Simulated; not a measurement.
**Geometry relaxation, with input and output: TaN (part 2 of 2)**

TaN (Fm-3m, 2 atoms in the cell); DFT PBEsol, scalar-relativistic, plane waves, PAW, no spin polarisation; cutoff 420 eV, 16×16×16 k-mesh, Gaussian smearing of 0.1 eV. The structure derives from an entry of the Crystallography Open Database.

Geometry of the input (Å; fractional positions):
```
0.0000  2.1790  2.1790
2.1790  0.0000  2.1790
2.1790  2.1790  0.0000
Ta 0.5000  0.5000  0.5000
N  0.0000  0.0000  0.0000
```

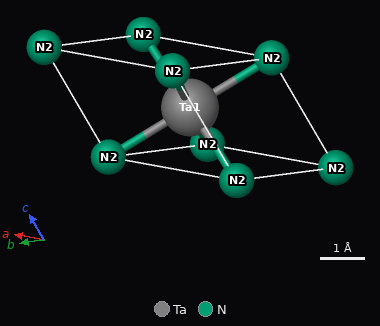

Figure 1. The geometry at step 3 of the log (ball-and-stick view of the cell of the calculation, seen at an oblique angle; atoms are numbered from 1 in the order of the input).

```
basis re-selected at this cell: Δ(F+E_penalty+E_count) = -8.783e-4 eV, ΔP = +0.067 GPa vs the last step (what re-selecting the basis moved, of the pressure what is left beyond the Pulay correction that the steps carried, after the strain that the cell walked since its last selection, with what the two solves' SCF thresholds leave and, on support functions, any second-order correction that the steps lacked; it is no measure of the basis error at this ecutwfc). This SCF's stress stands 3.37e-2 GPa from its target on what of the cell is left free (relax.cell.stress_tol is 5.00e-2 GPa) and its largest allowed force component is 3.16e-29 eV/Å (relax.f_tol is 5.00e-3 eV/Å): within both
SCF converged after 8 iterations
Free energy (F): -10187.058456 eV
Harris-Foulkes:  -10187.058456 eV  (|F-HF|=1.82e-12)
Internal energy: -10187.052835 eV  (E = F + TS)
E sigma→0 (E₀):  -10187.055645 eV
Entropy (-TS):   -0.005621 eV (-2.811 meV/atom)
Fermi energy:    21.876856 eV
--- Per-component energies (eV) ---
  E_band       = -40.866275
  E_kinetic    = 501.630251
  E_local      = -574.545222  (includes V_loc(G=0)·N_el)
  E_nonlocal   = 62.964267
  E_hartree    = 193.318407
  E_xc         = -278.427160
  E_vxc        = -282.382606  (∫ρ·V_xc dr)
  E_paw        = -8395.601560  (= ΣΔE_a)
  E_vpaw       = -135.170018  (= ΣTr[D̂ρ^β])
  E_aug_tail   = 0.000239  (compensation charges beyond the density's cutoff)
  E_ewald      = -1696.633802
  E_core_change = 0.241745  (= ΣΔE_core)
  E_smearing   = -0.005621  (= −TS)
  E_closure    = -0.000000  (closes the sum)
  Σ components = -10187.058456   (vs F -10187.058456, Δ=0.00e0)
--- Forces (eV/Å), atoms counted from 1 ---
  atom   1  Ta    -0.00000000     0.00000000    -0.00000000
  atom   2  N      0.00000000    -0.00000000     0.00000000
  max |Σ_I F_I| component: 4.63e-29 eV/Å
--- Stress (GPa, compression-positive) ---
        0.033686      -0.000000      -0.000000
       -0.000000       0.033686      -0.000000
       -0.000000      -0.000000       0.033686
  P = ⅓ Tr σ = 0.0337 GPa (0.337 kbar)
--- Band table (eV; the first three rows and the last of 145) ---
  k-point 0: bands = ["-47.4923", "-13.7372", "-13.7372", "-13.7372", "2.9752", "18.0467", "18.0467", "18.0467", "19.7245", "19.7245", "19.7245", "21.9325", "21.9325", "23.5397", "31.0245", "46.2821", "46.2821"]
  k-point 1: bands = ["-47.4900", "-13.7749", "-13.7405", "-13.7405", "3.0733", "17.5247", "17.6935", "17.6935", "19.8871", "19.8871", "19.9617", "22.3362", "22.3362", "23.8298", "31.3234", "44.7001", "45.5038"]
  k-point 2: bands = ["-47.4834", "-13.8811", "-13.7500", "-13.7500", "3.3568", "16.4729", "16.9674", "16.9674", "20.2634", "20.2634", "20.3096", "23.3142", "23.3142", "24.5711", "32.1537", "42.4245", "43.8226"]
  k-point 144: bands = ["-47.4106", "-14.2812", "-14.2812", "-14.0686", "4.9358", "14.3321", "15.0416", "15.0416", "21.6973", "21.6973", "25.5657", "26.1024", "26.5107", "31.9861", "33.9282", "33.9282", "37.2368"]
--- Relaxed structure (3 steps of the walk, 3 accepted, 1 SCFs on fresh bases) ---
  F+E_penalty+E_count = -10187.05845575 eV   max|allowed force component| = 3.155e-29 eV/Å   (the final SCF, on the basis selected at the relaxed cell)
  cell:  # Å, volume = 20.9450 Å³
    - [-1.7133188460611425e-33, 2.187844701399362, 2.187844701399362]
    - [2.187844701399362, -5.2227563337179825e-34, 2.187844701399362]
    - [2.187844701399362, 2.187844701399362, 3.120915370148549e-34]
  atoms:
    - { symbol: Ta, position: [0.5000000000000001, 0.5000000000000001, 0.5000000000000001] }
    - { symbol: N, position: [4.3157204253911235e-37, -8.056011460593398e-37, -4.603435120419083e-37] }
```

Trajectory as extended XYZ (Å, eV, eV/Å), 4 frames, from step=1 to step=4
```
2
Lattice="0.0000 2.1790 2.1790 2.1790 0.0000 2.1790 2.1790 2.1790 0.0000" Properties=species:S:1:pos:R:3:forces:R:3 step=1 energy=-10187.05493 pressure_GPa=4.49
Ta    2.1790    2.1790    2.1790    0.0000   0.0000   0.0000
N     0.0000    0.0000    0.0000    0.0000   0.0000   0.0000
2
Lattice="0.0000 2.1912 2.1912 2.1912 0.0000 2.1912 2.1912 2.1912 0.0000" Properties=species:S:1:pos:R:3:forces:R:3 step=2 energy=-10187.05676 pressure_GPa=-1.67
Ta    2.1912    2.1912    2.1912    0.0000   0.0000   0.0000
N     0.0000    0.0000    0.0000    0.0000   0.0000   0.0000
2
Lattice="0.0000 2.1878 2.1878 2.1878 0.0000 2.1878 2.1878 2.1878 0.0000" Properties=species:S:1:pos:R:3:forces:R:3 step=3 energy=-10187.05758 pressure_GPa=-0.03
Ta    2.1878    2.1878    2.1878    0.0000   0.0000   0.0000
N     0.0000    0.0000    0.0000    0.0000   0.0000   0.0000
2
Lattice="0.0000 2.1878 2.1878 2.1878 0.0000 2.1878 2.1878 2.1878 0.0000" Properties=species:S:1:pos:R:3:forces:R:3 step=4 energy=-10187.05846 pressure_GPa=0.03
Ta    2.1878    2.1878    2.1878    0.0000   0.0000   0.0000
N     0.0000    0.0000    0.0000    0.0000   0.0000   0.0000
```

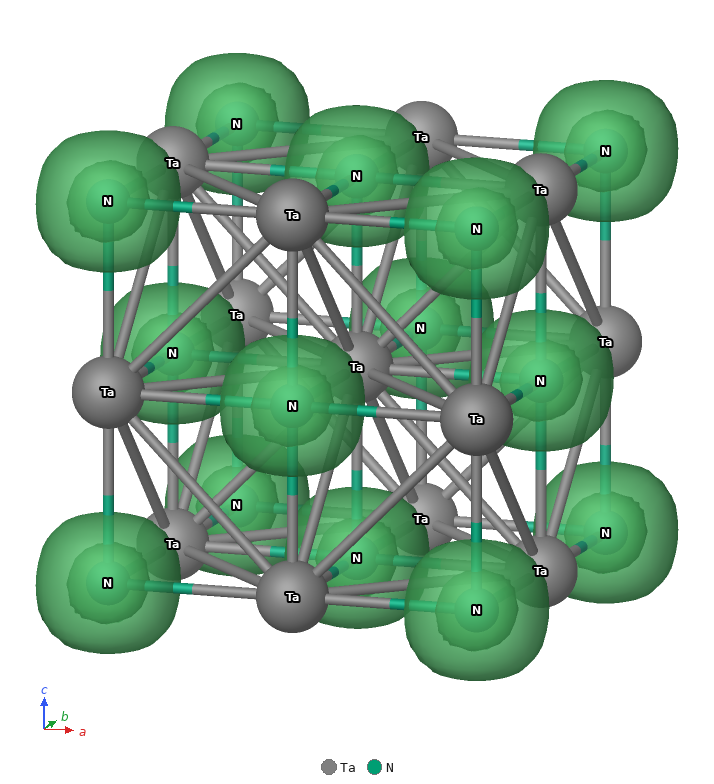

Figure 2. Isosurface of the electron localisation function at 0.7 (green), seen slightly off an axis. Core shells and regions of very low density are left out. Sticks mark near contacts. The outline is the cell set on symmetry axes. Values along some short contacts: Ta–N (2.19 Å): the ELF is about 0.15 at the midpoint; a polar contact without a shared pair, in a metal. Ta–Ta (3.09 Å): the ELF is about 0.20 at the midpoint (no shared electron pair). In a PAW calculation such maps are meaningful between the atoms, not at the nuclei.

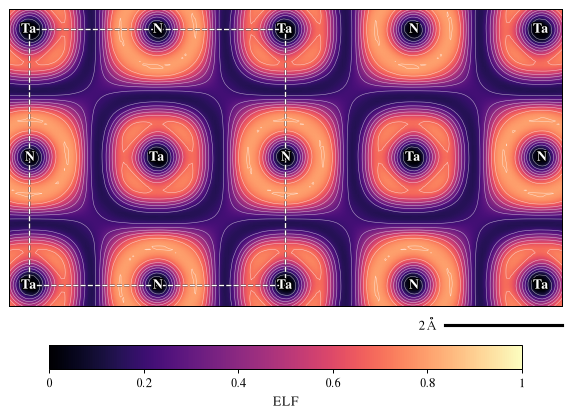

Figure 3. ELF on the (100) plane of the conventional cell. Ta–N (2.19 Å): the ELF is about 0.15 at the midpoint; no shared pair; the contact is polar. Ta–Ta (3.09 Å): the ELF is about 0.20 at the midpoint; no shared electron pair. The strong features right at Ta lie inside the PAW spheres (semicore, d or f shells) and say nothing about bonding.

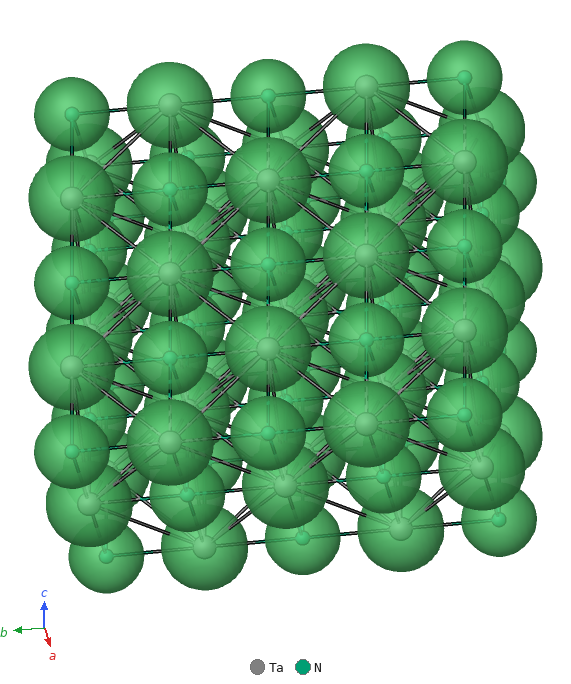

Figure 4. Isosurface of the valence charge density (pseudo) at 0.8 e/Å³ (green), seen at an oblique angle. Sticks mark near contacts. The outline is the cell set on symmetry axes. At this value the density breaks into separate islands; it holds about 70 % of the electrons treated as valence (semicore included). It is pinched off along the Ta–N (2.19 Å) and Ta–Ta (3.09 Å) contacts. On the grid the lowest density along these lines, outside the cores, is 0.55 e/Å³ (Ta–N, 2.19 Å) and 0.24 e/Å³ (Ta–Ta, 3.09 Å).

Key numbers

```tsv
quantity	value
outcome	converged
space group (tolerance 0.01 Å)	Fm-3m (225)
electrons treated	18
free energy	−10187.0585 eV
Fermi energy	21.877 eV
gap on the k-point mesh	none (metallic)
pressure	0.03 GPa
final volume	20.94 Å³
largest force (length of the vector) at the end	under 0.001 eV/Å
final cell	a = 3.094 Å, b = 3.094 Å, c = 3.094 Å, α = 60.00°, β = 60.00°, γ = 60.00°
hardware	1 thread of Intel Xeon (Sapphire Rapids), 192 GiB of memory available, shared host
wall time	12 s
peak memory	0.43 GiB
```

Notes

Spin–orbit coupling is left out, which matters for Ta.
